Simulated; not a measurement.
**What a change does: single-point calculation on TiSi₂**

System: TiSi₂ (6 atoms in the cell).
Method of the first run: DFT PBEsol, scalar-relativistic, plane waves, PAW, no spin polarisation.

The structure derives from a Materials Project entry. Text and figures count atoms from 1; the logs count them from 0 in places.

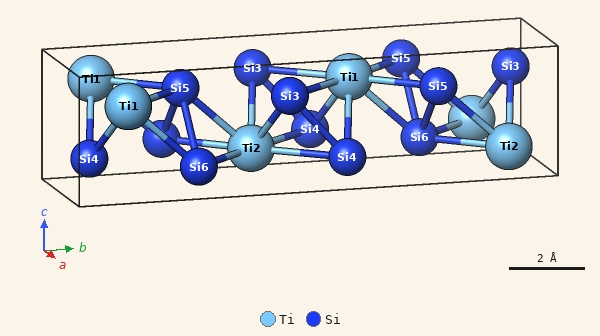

**Figure 1.** The input geometry (ball-and-stick view of the cell 2 times as large as that of the calculation, set on its symmetry axes, seen slightly off an axis; atoms are numbered from 1 in the order of the input). An atom can appear more than once, as a periodic image. Near neighbours in the periodic cell (some may lie outside the picture): Ti has 10 Si at 2.56 to 2.79 Å; Si has 2 Si at 2.39 Å and 6 Ti at 2.56 to 2.79 Å; Si has 4 Si at 2.50 Å and 4 Ti at 2.64 to 2.65 Å.

**Input file, the first run**
```yaml
crystal:
  lattice:
    - [1.7585248, -6.6741239435, 0.0]
    - [1.7585248, 6.6741239435, 0.0]
    - [0.0, 0.0, 3.5556151813]
  atoms:
    - { symbol: Ti, position: [0.897517258, 0.102482742, 0.75] }
    - { symbol: Ti, position: [0.102482742, 0.897517258, 0.25] }
    - { symbol: Si, position: [0.5599863193, 0.4400136807, 0.75] }
    - { symbol: Si, position: [0.4400136807, 0.5599863193, 0.25] }
    - { symbol: Si, position: [0.249719803, 0.750280197, 0.75] }
    - { symbol: Si, position: [0.750280197, 0.249719803, 0.25] }
basis:
  ecutwfc: 420
kpoints:
  mp_grid: { grid: [14, 14, 14] }
hamiltonian:
  xc: pbesol
scf:
  occupations: { method: gaussian, width: 0.15 }
output:
  forces: true
  stress: true
  eigenvalues: true
```

Launched with:
```bash
dft run input.yaml --threads 1 --pin off --max-ram 2560MiB --backend cpu --events-out ev --progress --plain --runs-dir out
```

Hardware: 1 thread of Intel Xeon (Sapphire Rapids), 32 GiB of memory available, shared host.

**Output, shortened to warnings, some set-up lines, iterations and results (the first run)**
```
Basis set: ecut = 420 eV, 1633 PW (Γ), exchange–correlation on 96×96×48 points (8 copies of the dense FFT grid, shifted against one another)
Symmetry: 8 space group operations
k-points: 456 of 2744
Initial density: superposition of atomic densities (neutral atoms: chi_scale 0, normalization atom), corrected by the library's trained network
[...]
SCF iter   1: F=—  HF=-7437.817379 eV  |F-HF|=—  |Δ(HF+E_count)|=         —  Δρ=5.49e-3  dr2=4.90e-2  ethr=1.77e-3  ⟨swp⟩=5.9  Hψ=57651  notcnv=0
SCF iter   2: F=—  HF=-7437.811305 eV  |F-HF|=—  |Δ(HF+E_count)|=   6.07e-3  Δρ=2.90e-3  dr2=1.43e-2  ethr=1.22e-4  ⟨swp⟩=1.0  Hψ=15512  notcnv=0
SCF iter   3: F=—  HF=-7437.808876 eV  |F-HF|=—  |Δ(HF+E_count)|=   2.43e-3  Δρ=4.04e-4  dr2=4.79e-4  ethr=3.58e-5  ⟨swp⟩=2.4  Hψ=15242  notcnv=0
SCF iter   4: F=—  HF=-7437.808791 eV  |F-HF|=—  |Δ(HF+E_count)|=   8.49e-5  Δρ=1.36e-4  dr2=2.86e-5  ethr=1.20e-6  ⟨swp⟩=2.1  Hψ=14488  notcnv=0
SCF iter   5: F=—  HF=-7437.808843 eV  |F-HF|=—  |Δ(HF+E_count)|=   5.14e-5  Δρ=3.38e-5  dr2=1.71e-6  ethr=7.14e-8  ⟨swp⟩=2.0  Hψ=15364  notcnv=0
SCF iter   6: F=-7437.808842 eV  HF=-7437.808842 eV  |F-HF|=2.56e-8  |Δ(HF+E_count)|=   2.41e-7  Δρ=7.17e-6  dr2=4.89e-8  ethr=2.50e-10  ⟨swp⟩=6.8  Hψ=57035  notcnv=0
SCF 1 converged in 6 iterations: F = -7437.808842 eV  dr2 = 4.89e-8
SCF converged after 6 iterations
Free energy (F): -7437.808842 eV
Harris-Foulkes:  -7437.808842 eV  (|F-HF|=2.56e-8)
Internal energy: -7437.791293 eV  (E = F + TS)
E sigma→0 (E₀):  -7437.800068 eV
Entropy (-TS):   -0.017549 eV (-2.925 meV/atom)
Fermi energy:    13.172552 eV
--- Per-component energies (eV) ---
  E_band       = -212.716246
  E_kinetic    = 722.739083
  E_local      = -2051.258658  (includes V_loc(G=0)·N_el)
  E_nonlocal   = 121.704298
  E_hartree    = 894.606019
  E_xc         = -421.320784
  E_vxc        = -442.477331  (∫ρ·V_xc dr)
  E_paw        = -4041.691596  (= ΣΔE_a)
  E_vpaw       = -352.634649  (= ΣTr[D̂ρ^β])
  E_aug_tail   = 0.000270  (compensation charges beyond the density's cutoff)
  E_ewald      = -2662.974937
  E_core_change = 0.405011  (= ΣΔE_core)
  E_smearing   = -0.017549  (= −TS)
  E_closure    = -0.000000  (closes the sum)
  Σ components = -7437.808842   (vs F -7437.808842, Δ=0.00e0)
--- Forces (eV/Å), atoms counted from 1 ---
  atom   1  Ti     0.00000000    -0.00061415     0.00000000
  atom   2  Ti     0.00000000     0.00061415     0.00000000
  atom   3  Si     0.00000000    -0.01135425     0.00000000
  atom   4  Si     0.00000000     0.01135425     0.00000000
  atom   5  Si     0.00000000     0.01284718     0.00000000
  atom   6  Si     0.00000000    -0.01284718     0.00000000
  max |Σ_I F_I| component: 0.00e0 eV/Å
--- Stress (GPa, compression-positive) ---
       -0.100896       0.000000       0.000000
        0.000000      -0.001015       0.000000
        0.000000       0.000000       0.070655
  P = ⅓ Tr σ = -0.0104 GPa (-0.104 kbar)
```

The input of the second run differs as follows (lines with − go, lines with + come):
```diff
-  mp_grid: { grid: [14, 14, 14] }
+  mp_grid: { grid: [16, 16, 16] }
+  write_density: true
+  write_potential: true
+  elf: true
+  volumetric_format: npy
```

What does this change do to the results?

The free energy of the second run is 0.03 meV per atom higher, which measures how much it depends on this numerical setting. The number of SCF iterations is the same. The irreducible k-points go from 456 to 657. On the same kind of shared host the second run took about 1.7 times as long.

**Output, shortened to warnings, some set-up lines, iterations and results (the second run)**
```
Basis set: ecut = 420 eV, 1633 PW (Γ), exchange–correlation on 96×96×48 points (8 copies of the dense FFT grid, shifted against one another)
Symmetry: 8 space group operations
k-points: 657 of 4096
Initial density: superposition of atomic densities (neutral atoms: chi_scale 0, normalization atom), corrected by the library's trained network
[...]
SCF iter   1: F=—  HF=-7437.817151 eV  |F-HF|=—  |Δ(HF+E_count)|=         —  Δρ=5.48e-3  dr2=4.90e-2  ethr=1.77e-3  ⟨swp⟩=5.9  Hψ=83215  notcnv=0
SCF iter   2: F=—  HF=-7437.811090 eV  |F-HF|=—  |Δ(HF+E_count)|=   6.06e-3  Δρ=2.90e-3  dr2=1.43e-2  ethr=1.23e-4  ⟨swp⟩=1.0  Hψ=22351  notcnv=0
SCF iter   3: F=—  HF=-7437.808669 eV  |F-HF|=—  |Δ(HF+E_count)|=   2.42e-3  Δρ=4.06e-4  dr2=4.84e-4  ethr=3.58e-5  ⟨swp⟩=2.4  Hψ=22007  notcnv=0
SCF iter   4: F=—  HF=-7437.808583 eV  |F-HF|=—  |Δ(HF+E_count)|=   8.51e-5  Δρ=1.36e-4  dr2=2.86e-5  ethr=1.21e-6  ⟨swp⟩=2.1  Hψ=20791  notcnv=0
SCF iter   5: F=—  HF=-7437.808635 eV  |F-HF|=—  |Δ(HF+E_count)|=   5.14e-5  Δρ=3.33e-5  dr2=1.68e-6  ethr=7.15e-8  ⟨swp⟩=2.0  Hψ=22150  notcnv=0
SCF iter   6: F=-7437.808635 eV  HF=-7437.808635 eV  |F-HF|=2.49e-8  |Δ(HF+E_count)|=   2.36e-7  Δρ=7.09e-6  dr2=4.74e-8  ethr=2.50e-10  ⟨swp⟩=10.1  Hψ=119768  notcnv=0
SCF 1 converged in 6 iterations: F = -7437.808635 eV  dr2 = 4.74e-8
SCF converged after 6 iterations
Free energy (F): -7437.808635 eV
Harris-Foulkes:  -7437.808635 eV  (|F-HF|=2.49e-8)
Internal energy: -7437.790596 eV  (E = F + TS)
E sigma→0 (E₀):  -7437.799615 eV
Entropy (-TS):   -0.018039 eV (-3.007 meV/atom)
Fermi energy:    13.173986 eV
--- Per-component energies (eV) ---
  E_band       = -212.711933
  E_kinetic    = 722.740918
  E_local      = -2051.264078  (includes V_loc(G=0)·N_el)
  E_nonlocal   = 121.705273
  E_hartree    = 894.610096
  E_xc         = -421.320767
  E_vxc        = -442.477354  (∫ρ·V_xc dr)
  E_paw        = -4041.692381  (= ΣΔE_a)
  E_vpaw       = -352.635615  (= ΣTr[D̂ρ^β])
  E_aug_tail   = 0.000270  (compensation charges beyond the density's cutoff)
  E_ewald      = -2662.974937
  E_core_change = 0.405011  (= ΣΔE_core)
  E_smearing   = -0.018039  (= −TS)
  E_closure    = -0.000000  (closes the sum)
  Σ components = -7437.808635   (vs F -7437.808635, Δ=0.00e0)
--- Forces (eV/Å), atoms counted from 1 ---
  atom   1  Ti     0.00000000    -0.00173432     0.00000000
  atom   2  Ti     0.00000000     0.00173432     0.00000000
  atom   3  Si     0.00000000    -0.01029539     0.00000000
  atom   4  Si     0.00000000     0.01029539     0.00000000
  atom   5  Si     0.00000000     0.01239100     0.00000000
  atom   6  Si     0.00000000    -0.01239100     0.00000000
  max |Σ_I F_I| component: 3.47e-18 eV/Å
--- Stress (GPa, compression-positive) ---
       -0.090689       0.000000       0.000000
        0.000000       0.005663       0.000000
        0.000000       0.000000       0.061065
  P = ⅓ Tr σ = -0.0080 GPa (-0.080 kbar)
```

**The two runs side by side**

| quantity | the first run | the second run |
| --- | --- | --- |
| outcome | converged | converged |
| free energy per atom (eV) | −1239.6348 | −1239.6348 |
| energy per atom, smearing taken to zero (eV) | −1239.6333 | −1239.6333 |
| gap on the mesh (eV) | 0.00 | 0.00 |
| pressure (GPa) | −0.01 | −0.01 |
| largest force (eV/Å) | 0.013 | 0.012 |
| SCF iterations | 6 | 6 |
| irreducible k-points | 456 | 657 |
| plane waves at Γ | 1633 | 1633 |
| wall time (shared host) | 35 s | 60 s |
